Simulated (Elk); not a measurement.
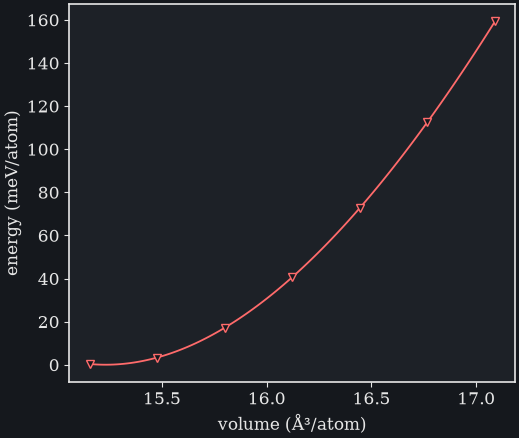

The plot gives the computed energy against volume for TaRu, space group Cmmm (No. 65).

The given structure:
```
CELL_PARAMETERS angstrom
1.65412 -2.34161 0.00000
1.65412 2.34161 0.00000
0.00000 0.00000 4.16242
ATOMIC_POSITIONS crystal
Ta 0.50000 0.50000 0.50000
Ru 0.00000 0.00000 0.00000
```

Computed with Elk 11.2.3 (patched build): all-electron LAPW DFT, no spin polarisation; energies at scaled volumes of the given cell, shape and fractions fixed, counted from the fit's minimum, third-order Birch-Murnaghan fit. Level: LDA.

k mesh 10×10×7; occupations Fermi–Dirac; smearing width 0.05 eV; potentials APW+lo converged; program settings rgkmax 10.

Tabulate the plotted points.

| volume (Å³/atom) | energy (meV/atom) |
| --- | --- |
| 15.15 | 0 |
| 15.48 | 3 |
| 15.80 | 17 |
| 16.12 | 41 |
| 16.44 | 73 |
| 16.77 | 113 |
| 17.09 | 159 |

Keep in mind: shape and atomic fractions are frozen while scaling, which makes layered, chain and framework solids too stiff.

Time and hardware: the LDA equation of state behind this (2 atoms in its input) needed 18 min of wall time on 2 threads of AMD EPYC 7R13 (Zen 3). Command: `OMP_NUM_THREADS=2 elk`. The host was shared with other jobs, which can slow a run.
